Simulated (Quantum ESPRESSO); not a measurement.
# Al: 7 runs along one coordinate

System: Al (P6₃/mmc, 2 atoms in the cell).
Method: Kohn-Sham DFT of a periodic cell, r2SCAN, SG15 PBE 1.2, no spin polarisation (Quantum ESPRESSO 7.5).

The 7 runs differ only in the geometry, by an even scaling of the cell at fixed fractional positions. The structure derives from a Materials Project entry.

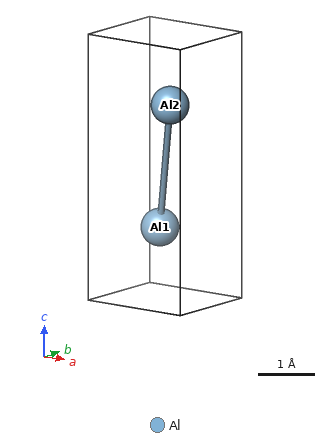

Figure 1. The structure of run 4 (ball-and-stick view of the cell of the calculation, seen slightly off an axis; atoms are numbered from 1 in the order of the input). An atom can appear more than once, as a periodic image.

### Input of run 4
```
&CONTROL
  calculation = 'scf'
  prefix = 'pwscf'
  outdir = './tmp'
  pseudo_dir = './pseudo'
  tstress = .true.
  disk_io = 'nowf'
/
&SYSTEM
  ibrav = 0
  nat = 2
  ntyp = 1
  ecutwfc = 75
  nbnd = 18
  input_dft = 'r2scan'
  occupations = 'smearing'
  smearing = 'fd'
  degauss = 0.00367493
  nosym = .true.
  nr1 = 36
  nr2 = 36
  nr3 = 60
/
&ELECTRONS
  conv_thr = 1d-08
  electron_maxstep = 120
  mixing_beta = 0.5
/
ATOMIC_SPECIES
Al    26.9815 Al_ONCV_PBE-1.2.upf
CELL_PARAMETERS angstrom
   2.8124553515    0.0000000000    0.0000000000
  -1.4062276757    2.4356577814    0.0000000000
   0.0000000000    0.0000000000    4.8668500000
ATOMIC_POSITIONS crystal
Al     0.3333333333    0.6666666667    0.2500000000
Al     0.6666666667    0.3333333333    0.7500000000
K_POINTS automatic
8 8 4 0 0 0
```

Command:
```bash
OMP_NUM_THREADS=1 mpirun -n 2 pw.x -nk 2 -in pw.in > pw.out
```

Lattice vectors (Å) and fractional positions of run 4:
```
   2.812455    0.000000    0.000000
  -1.406228    2.435658    0.000000
   0.000000    0.000000    4.866850
Al  0.333333  0.666667  0.250000
Al  0.666667  0.333333  0.750000
```

Run 6 differs from it as follows:
```diff
-   2.8124553515    0.0000000000    0.0000000000
-  -1.4062276757    2.4356577814    0.0000000000
-   0.0000000000    0.0000000000    4.8668500000
+   2.8494655872    0.0000000000    0.0000000000
+  -1.4247327935    2.4677095857    0.0000000000
+   0.0000000000    0.0000000000    4.9308948445
```

### Results, with one run withheld

| run | volume per atom (Å³) | free energy per atom, from the lowest run given (meV) | pressure (GPa) |
| --- | --- | --- | --- |
| 1 | 15.669 | 6.11 | 3.47 |
| 2 | 16.003 | 0.96 | 1.35 |
| 3 | 16.336 | 0.00 | −0.56 |
| 4 | 16.669 | 2.76 | −2.24 |
| 5 | 17.003 | 8.82 | −3.72 |
| 6 | 17.336 | ? | ? |
| 7 | 17.670 | 29.17 | −6.12 |

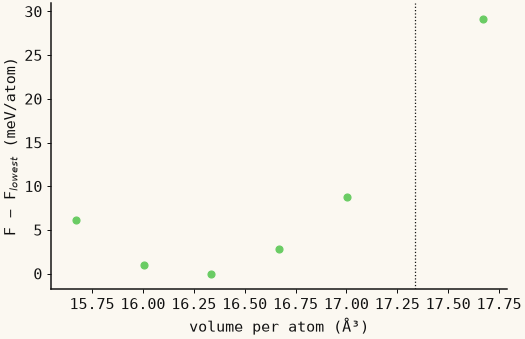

Figure 2. Free energy per atom of the runs given; the dotted line marks run 6.

What should run 6 give?

A cubic polynomial in V^(−2/3) (the Birch–Murnaghan form), fitted to the 6 runs given, misses them by at most 0.01 meV per atom. With x = V^(−2/3) − 0.15406 Å⁻², it reads F = 1.2632 − 1517.9 x + 4.1255e+05 x² + 1.6032e+06 x³ (meV per atom). At run 6 it gives 17.71 meV per atom, and the run itself gives 17.74. The slope of the fit gives a pressure −dF/dV of −4.91 GPa there, and the run prints −5.01 GPa. The two needn't agree exactly: the fit is approximate, and the printed stress is taken on a finite basis. The fit has its minimum at 16.248 Å³ per atom, where V d²F/dV² gives 89.7 GPa. Cell shape and fractional positions are held, so this is the stiffness under even scaling; the relaxed bulk modulus wasn't computed.

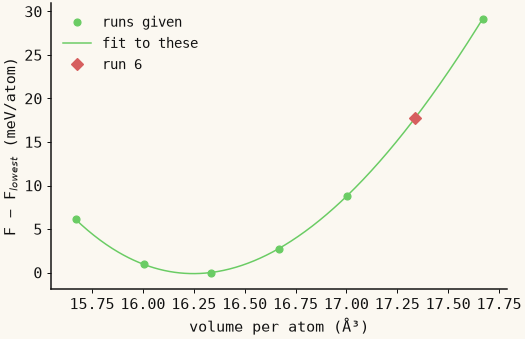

Figure 3. The fit and the withheld run.

### Some lines of the output (run 6)
```
[...]
     number of k points=   132  Fermi-Dirac smearing, width (Ry)=  0.0037
     total energy              =    -276.91094612 Ry
     total energy              =    -276.96674369 Ry
     total energy              =    -276.97313120 Ry
     total energy              =    -276.97325134 Ry
     total energy              =    -276.97326514 Ry
     total energy              =    -276.97326610 Ry
     total energy              =    -276.97326629 Ry
     total energy              =    -276.97326630 Ry
     the Fermi energy is    10.3307 ev
!    total energy              =    -276.97326630 Ry
     The total energy is F=E-TS. E is the sum of the following terms:
     Computing stress (Cartesian axis) and pressure
          total   stress  (Ry/bohr**3)                   (kbar)     P=      -50.09
```

Notes: Further notes kept with the run: potentials made for another functional. Points of doubt noted for this run: coarse mesh; potentials made for another functional.

Timing: 7 timed runs behind this (r2SCAN single point; inputs of 2 atoms) needed 75 to 84 s of wall time each (median 81 s), on 2 MPI ranks of Intel Xeon 6975P-C (Granite Rapids). The hosts were shared with other jobs.
